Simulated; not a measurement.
Al₂ZnO₄

Input file:

```
crystal:
  lattice:
    - [0.0, 4.0858841843, 4.0858841843]
    - [4.0858841843, 0.0, 4.0858841843]
    - [4.0858841843, 4.0858841843, 0.0]
  atoms:
    - { symbol: Al, position: [0.125, 0.125, 0.125] }
    - { symbol: Al, position: [0.625, 0.125, 0.125] }
    - { symbol: Al, position: [0.125, 0.125, 0.625] }
    - { symbol: Al, position: [0.125, 0.625, 0.125] }
    - { symbol: Zn, position: [0.75, 0.75, 0.75] }
    - { symbol: Zn, position: [0.5, 0.5, 0.5] }
    - { symbol: O, position: [0.889298221, 0.889298221, 0.889298221] }
    - { symbol: O, position: [0.917894663, 0.360701779, 0.360701779] }
    - { symbol: O, position: [0.889298221, 0.889298221, 0.332105337] }
    - { symbol: O, position: [0.360701779, 0.917894663, 0.360701779] }
    - { symbol: O, position: [0.332105337, 0.889298221, 0.889298221] }
    - { symbol: O, position: [0.360701779, 0.360701779, 0.360701779] }
    - { symbol: O, position: [0.889298221, 0.332105337, 0.889298221] }
    - { symbol: O, position: [0.360701779, 0.360701779, 0.917894663] }
kpoints:
  mp_grid: { grid: [6, 6, 6] }
hamiltonian:
  xc: pbesol
scf:
  occupations: { method: fermi_dirac, width: 0.02 }
relax:
  f_tol: 0.005
  cell: {}
output:
  write_density: true
  write_potential: true
  elf: true
  volumetric_format: npy
```

Run with:

```sh
dft run input.yaml --threads 8 --pin off --max-ram 20275MiB --backend cpu --events-out ev --progress --plain --runs-dir out
```

Below, planes, directions and counts refer to the conventional cell (a = 8.09 Å, b = 8.09 Å, c = 8.09 Å, α = 90.00°, β = 90.00°, γ = 90.00°).

The fields are those of the relaxed geometry.

Space group Fd-3m; started from the measured structure prototype, which need not be the ambient phase.

All numbers below come from an electronic-structure code, DFT, PBEsol, plane waves, PAW.

Core electrons are frozen (PAW), and the valence fields are smoothed inside the atomic spheres.

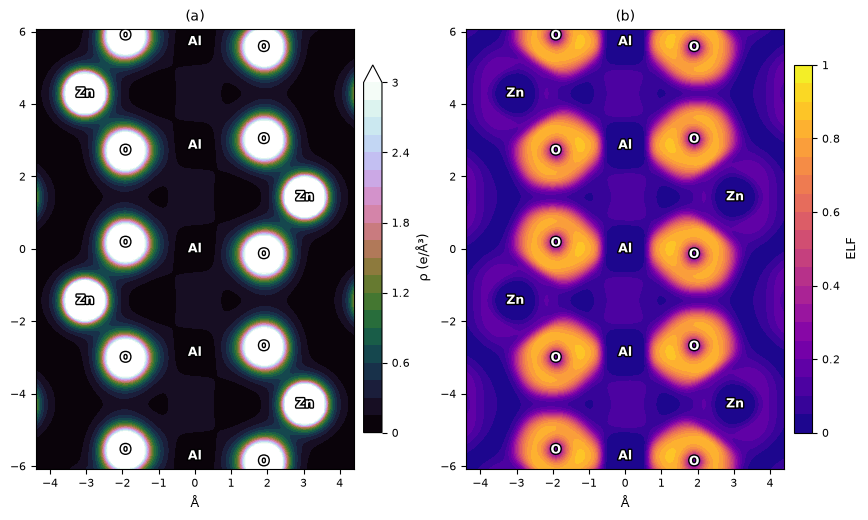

Figure 1. (a) valence electron density; (b) electron localisation function on the (110) plane of the conventional cell.

Question: Read the bonding off the picture.

Answer: Atoms in the plane: Al, Zn and O. Al–O (1.92 Å): ρ is about 0.58 e/Å³ halfway; the ELF peaks at about 0.85 in the valence shell of O, 0.7 Å from its nucleus, and is about 0.80 at the midpoint. Zn–O (1.95 Å): the density is about 0.63 e/Å³ at the midpoint; the ELF peaks at about 0.85 in the valence shell of O, 0.6 Å from its nucleus, and is about 0.25 at the midpoint: no localised pair shows between them. Between the atoms the lowest density in this plane is 0.04 e/Å³.

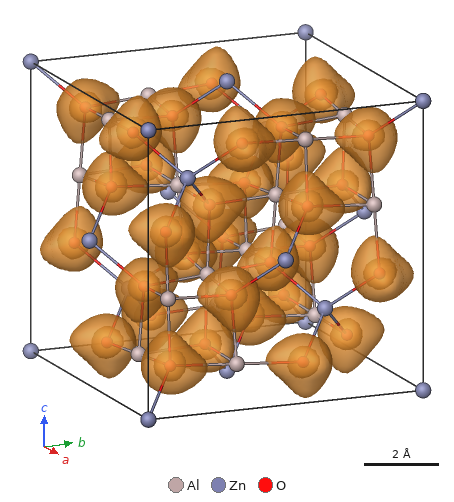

Figure 2. Isosurface of the ELF at 0.75 (orange), seen slightly off an axis. Core shells and regions of very low density are left out. Sticks mark near contacts.

Question: What do the ELF domains correspond to?

Answer: The surface consists of 32 regions on O in which the atom's valence shell and bonds are merged, counted in one cell of 56 atoms. Regions shared between cells count once.

Question: Metal or insulator at this level of theory?

Answer: It is gapped, with a Kohn–Sham gap of 4.0 eV at the computed k-points (the band edges may lie off the mesh, which would make the gap smaller).

Run time: the PBEsol relaxation behind this (14 atoms in its input) took 9.3 s of wall time on 8 threads of Arm Neoverse V2, with a peak memory of 0.71 GiB. The host was shared with other jobs. The program was a development build.
